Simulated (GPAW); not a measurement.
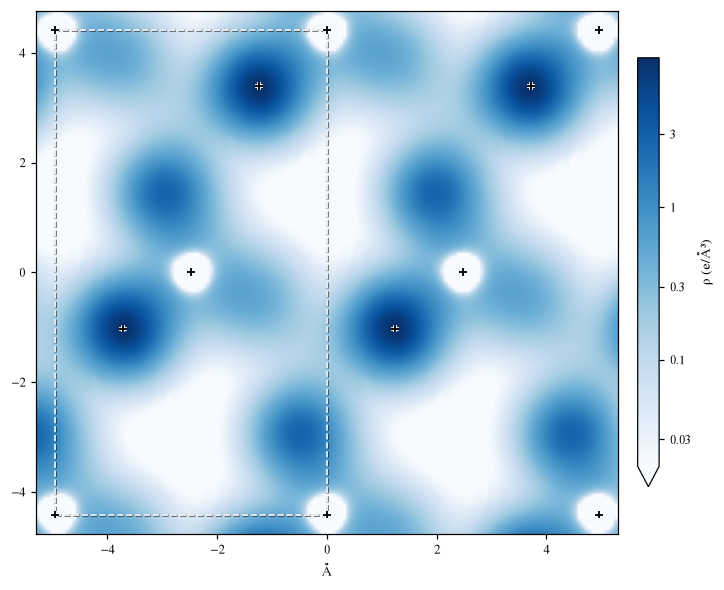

The valence pseudo-density on a plane through atoms (crosses mark nuclei in the plane).

The calculation used Kohn-Sham DFT of a periodic cell, PBE, GPAW PAW data sets (gpaw-data 1.2.1) (GPAW).

Candidates:
A. TaO2, a = 5.01 Å, b = 5.01 Å, c = 2.88 Å, α = 90.00°, β = 90.00°, γ = 90.00°. Space group P4₂/mnm; a cell that goes back to a database of computed crystals (as listed there, or changed since), not necessarily the ambient phase.
B. ZrH, a = 3.24 Å, b = 3.24 Å, c = 4.95 Å, α = 90.00°, β = 90.00°, γ = 90.00°. Space group P4₂/mmc.
C. SiO2, a = 4.95 Å, b = 4.95 Å, c = 7.31 Å, α = 90.00°, β = 90.00°, γ = 90.00°. Space group I-42d; a cell that goes back to a database of computed crystals (as listed there, or changed since), not necessarily the ambient phase; not relaxed (largest force 0.5 eV/Å); computed pressure about 7 GPa in this cell.

**Which system is this?**

Candidate C: SiO2 on the (011) plane of the conventional cell, which holds Si and O. Si–O (1.61 Å): the density is about 1.2 e/Å³ at the midpoint.

Cost: 3 timed runs behind this (PBE single point; inputs of 4 to 6 atoms) needed 64 s to 4.1 min of wall time each, on one thread of Arm Neoverse V1 or Arm Neoverse V2. The hosts were shared, so the times are rough.
